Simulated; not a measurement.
System: MgAl₄Ga₄N₈ (cell charge +2, with a compensating background) (cell with a defect).

Input file:

```
crystal:
  lattice:
    - [1.5861104019, -2.7472238026, 5.1427755772]
    - [1.5861104019, -2.7472238026, -5.1427755772]
    - [3.1722208039, 5.4944476051, 0.0]
  atoms:
    - { symbol: Al, position: [0.9996476939, 0.0003523061, 0.5] }
    - { symbol: Al, position: [0.4996476939, 0.5003523061, 0.5] }
    - { symbol: Al, position: [0.9996476939, 0.0003523061, 0.0] }
    - { symbol: Al, position: [0.4996476939, 0.5003523061, 0.0] }
    - { symbol: Ga, position: [0.9153021888, 0.4180311446, 0.3333333333] }
    - { symbol: Ga, position: [0.4153021888, 0.9180311446, 0.3333333333] }
    - { symbol: Ga, position: [0.9153021888, 0.4180311446, 0.8333333333] }
    - { symbol: Ga, position: [0.4153021888, 0.9180311446, 0.8333333333] }
    - { symbol: "N", position: [0.7224983811, 0.6108349522, 0.3333333333] }
    - { symbol: "N", position: [0.2224983811, 0.1108349522, 0.3333333333] }
    - { symbol: "N", position: [0.7224983811, 0.6108349522, 0.8333333333] }
    - { symbol: "N", position: [0.2224983811, 0.1108349522, 0.8333333333] }
    - { symbol: "N", position: [0.8140850745, 0.1859149255, 0.5] }
    - { symbol: "N", position: [0.3140850745, 0.6859149255, 0.5] }
    - { symbol: "N", position: [0.8140850745, 0.1859149255, 0.0] }
    - { symbol: "N", position: [0.3140850745, 0.6859149255, 0.0] }
    - { symbol: Mg, position: [0.991560165, 0.7172663052, 0.1438812381] }
total_charge: 2
basis:
  ecutwfc: 420
  xc_grid: 2
kpoints:
  mp_grid: { grid: [2, 2, 2], shift: [0.5, 0.5, 0.5] }
hamiltonian:
  xc: pbe
scf:
  occupations: { method: gaussian, width: 0.02 }
output:
  forces: true
  stress: false
  eigenvalues: true
  write_density: true
  write_potential: true
  elf: true
  volumetric_format: npy
relax:
  adjacent_minimum: "off"
  f_tol: 0.02
  max_steps: 60
```

Run with:

```sh
dft run input.yaml --threads 4 --pin off --max-ram 8192MiB --backend cpu --events-out ev --progress --plain --runs-dir out
```

The fields are those of the relaxed geometry.

Level of theory: DFT PBE, scalar-relativistic, plane waves, PAW.

Question: Predict the valence pseudo-density and electron localisation function between the atoms.

Answer: Al–N (1.84 Å): the density is about 0.73 e/Å³ at the midpoint; the ELF peaks at about 0.90 between the atoms (a polar covalent bond).
Al–N (1.88 Å): ρ is about 0.7 e/Å³ halfway; the ELF peaks at about 0.90 between the atoms.
Al–N (1.93 Å): ρ at the midpoint is about 0.63 e/Å³; the ELF peaks at about 0.90 between the atoms.

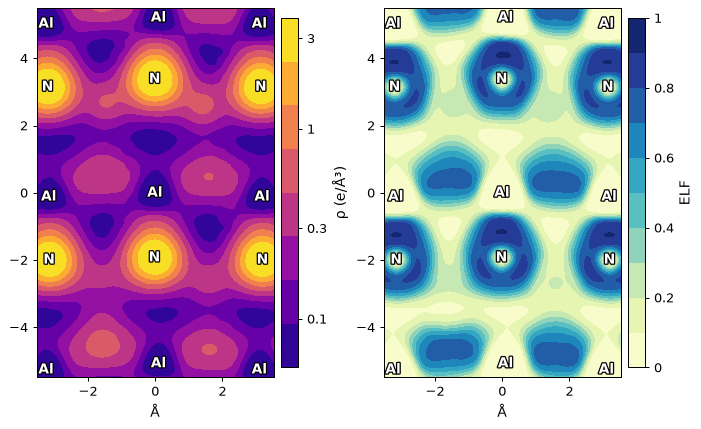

Computed valence pseudo-density and electron localisation function on the (110) plane of the calculation cell, in this order. Atoms just off the plane (Ga, 0.8 Å away, N, 0.9 Å away and Mg, 0.9 Å away) can leave unmarked features too.

The density is the valence pseudo-density of a PAW calculation; it isn't the true density close to the nuclei.

Time and hardware: the PBE relaxation behind this (17 atoms in its input) needed 8 s on 4 threads of Intel Xeon 6975P-C (Granite Rapids), with a peak memory of 0.63 GiB. The host was shared, so the time is rough. The program was a development build.
